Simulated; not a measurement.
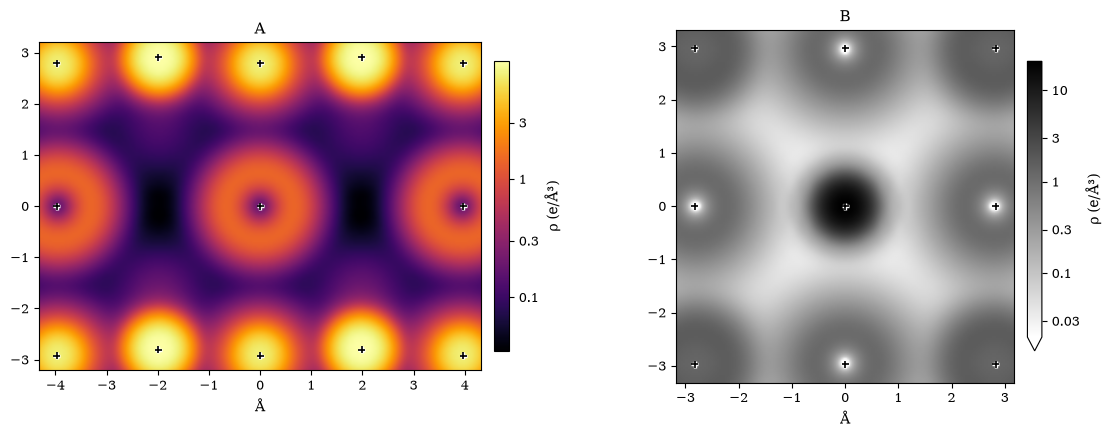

The valence pseudo-density of 2 systems, each on a plane through atoms (crosses mark nuclei in the plane).

Level of theory: DFT, HSE06, plane waves, PAW.

System 1: BaTiO₃, the (101) plane of the conventional cell. Space group P4mm; started from the measured structure prototype, which need not be the ambient phase; not relaxed (largest force 0.3 eV/Å); computed pressure about −2 GPa in this cell; computed without spin polarisation.

```
CELL_PARAMETERS angstrom
3.97237 0.00000 0.00000
0.00000 3.97237 0.00000
0.00000 0.00000 4.11223
ATOMIC_POSITIONS crystal
Ba 0.00000 0.00000 0.99564
Ti 0.50000 0.50000 0.47753
O 0.50000 0.50000 0.03455
O 0.50000 0.00000 0.51764
O 0.00000 0.50000 0.51764
```

System 2: NaLaS₂, the (110) plane of the conventional cell. Space group P4/mmm; a cell that goes back to a database of computed crystals (as listed there, or changed since), not necessarily the ambient phase; started from the database structure prototype, which need not be the ambient phase.

```yaml
crystal:
  lattice:
    - [4.19646, 0.00000, 0.00000]
    - [0.00000, 4.19646, 0.00000]
    - [0.00000, 0.00000, 5.65303]
  atoms:
    - { symbol: Na, position: [0.00000, 0.00000, 0.00000] }
    - { symbol: La, position: [0.50000, 0.50000, 0.50000] }
    - { symbol: S, position: [0.00000, 0.00000, 0.50000] }
    - { symbol: S, position: [0.50000, 0.50000, 0.00000] }
```

> Match each panel to its system.

Panel A is system 1, BaTiO₃: the plane holds Ba, Ti and O. Ba–O (2.79 Å): ρ is about 0.21 e/Å³ halfway. Panel B is system 2, NaLaS₂: the plane holds Na, La and S. Na–S (2.83 Å): ρ is about 0.16 e/Å³ halfway.

Timing: of two timed runs behind this (HSE06 single point; inputs of 4 to 5 atoms), the shorter took 37 s of wall time and the longer 74 s, on 2 to 4 threads of Arm Neoverse V2. Launch command of the longer: `dft run input.yaml --threads 2 --pin off --max-ram 2211MiB --backend cpu --events-out ev --progress --plain --runs-dir out`. The hosts were shared with other jobs. The program was a development build.
